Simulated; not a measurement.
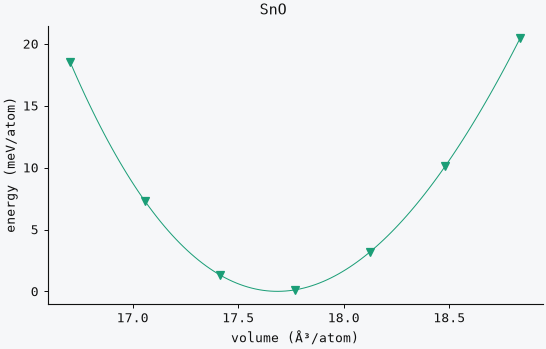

The plot gives the computed energy against volume for SnO, space group P4/nmm (No. 129).

Structure:
```cif
data_structure
_symmetry_space_group_name_H-M 'P 1'
_symmetry_Int_Tables_number 1
_cell_length_a 3.8137
_cell_length_b 3.8137
_cell_length_c 4.8869
_cell_angle_alpha 90.000
_cell_angle_beta 90.000
_cell_angle_gamma 90.000
_cell_volume 71.08
loop_
_atom_site_label
_atom_site_type_symbol
_atom_site_fract_x
_atom_site_fract_y
_atom_site_fract_z
_atom_site_occupancy
Sn1 Sn 0.50000 0.00000 0.76463 1
Sn2 Sn 0.00000 0.50000 0.23537 1
O1 O 0.00000 0.00000 0.00000 1
O2 O 0.50000 0.50000 0.00000 1
```

Computed with an electronic-structure code: plane-wave DFT, no spin polarisation; energies at scaled volumes of the given cell, shape and fractions fixed, counted from the fit's minimum, third-order Birch-Murnaghan fit. Level: r2SCAN.

k mesh 7×7×6; occupations Fermi–Dirac; smearing width 0.05 eV; potentials built-in PAW; wave cutoff 500 eV; density cutoff 2000 eV.

This calculation gives: equilibrium volume 17.69 Å³/atom and bulk modulus 98.2 GPa.

Now the level changes from r2SCAN to PBE. The second calculation uses wave cutoff 420.0 eV. Predict the effect.

The equilibrium volume rises from 17.69 to 18.48 Å³/atom (+4.5 %) and the bulk modulus falls from 98.2 to 84.3 GPa (−14 %).

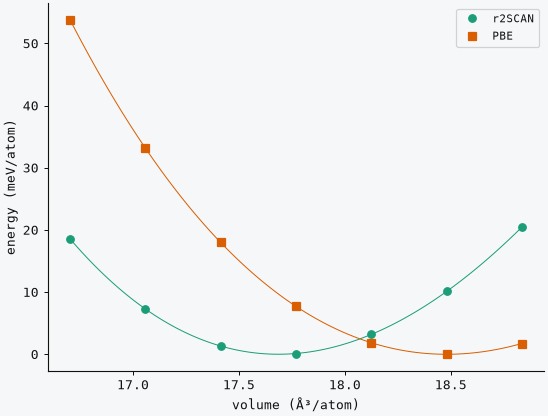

The two results together.

For both, limits of the calculation: the atomic fractions, and in a volume scan the shape, are frozen while scaling, which makes layered, chain and framework solids too stiff.

V0 and the bulk modulus come from third-order Birch–Murnaghan fits.

Wall time of the runs with 4 atoms in the input: PBE single point (7 runs), 1.8 to 2.9 s each; r2SCAN single point (7 runs), 5 to 6.2 s each; PBE equation of state, 16 s; r2SCAN equation of state, 39 s. They ran on 2 threads of Arm Neoverse V2. Each time covers all that its run computed. The hosts were shared with other jobs. The program was a development build.
